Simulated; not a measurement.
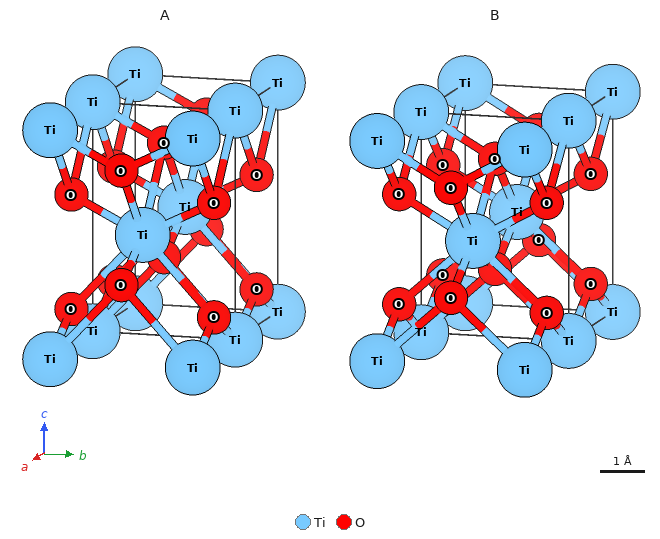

Two geometries of crystalline TiO2 (a generated structure, set up in P4_2/nmc) (coarse preliminary run), drawn at one scale. One is the start of a relaxation, the other its converged end. A ball-and-stick model of the cell of the calculation, repeated 2 × 1 × 1 with one cell outlined, seen slightly off an axis.

These are results of DFT PBE, scalar-relativistic, plane waves, PAW, not measurements. (plane-wave cutoff 420 eV; k-point mesh 6 × 6 × 4; occupations gaussian; smearing width 0.1 eV; no spin polarisation; cell and atoms relaxed; force threshold 0.05 eV/Å; at most 60 steps)

Which geometry has the lower energy?

Answer. Structure A is the relaxed one. Case: Zr → Ti on all its sites, cell and atoms relaxed. After 5 accepted moves (6 points after the start) the energy has fallen by 101 meV per atom. The largest force component goes from 0.94 to 0.03 eV/Å. Pressure: −17.84 GPa at the start and −0.12 GPa at the end. The SCF was repeated once at an unchanged geometry on a basis and grid sized afresh for the cell, which shifted the energy by less than 0.05 meV per atom at most. The largest moves relative to the cell, 0.18 Å, are those of O atoms. Ti stays in place. The volume changes by −2.8 %, with a = b 3.507 → 3.390 Å (−3.3 %), c 5.116 → 5.322 Å (+4.0 %). Some distances before and after: O–Ti 2.355 → 2.486 Å, O–Ti 2.012 → 1.892 Å. Bond angles that change, for instance: Ti–O–Ti 96.3° → 86.0°, Ti–O–Ti 121.3° → 127.2°. The space group stays P4_2/nmc (No. 137). The run took 16 s on 2 threads of Intel(R) Xeon(R) Platinum 8488C (Sapphire Rapids) (shared host), peak memory 0.45 GiB.
